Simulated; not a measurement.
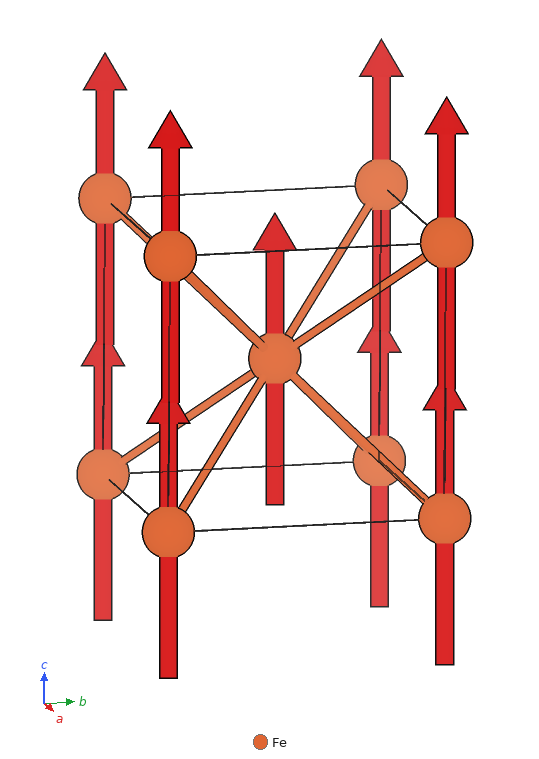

Ball-and-stick model, viewed slightly off an axis. The lines enclose the simulation cell; boundary atoms appear with their images. Arrows are the site magnetic moments above 0.25 μB; longer means larger, and red and blue are up and down (without spin-orbit coupling the axis itself is arbitrary).

This is the state reached for Fe. Computational set-up: DFT PBE, scalar-relativistic, plane waves, PAW, a cutoff energy of 420 eV, k-point mesh 14×14×14, Gaussian smearing of 0.1 eV, collinear spins.

Question: Describe the spin arrangement.

Answer: Ferromagnetic (within this cell). Site moments: 2 Fe +2.2 μB. The net spin moment of the whole cell is 4.3 μB.

Starting structure: a structure listed in the Materials Project. Later steps of the study changed the cell or its atoms. The program was used for an electronic-structure calculation on it.

Timing: the PBE single point behind this (2 atoms in its input) needed 53 s on one thread (processor not recorded). The program was a development build.
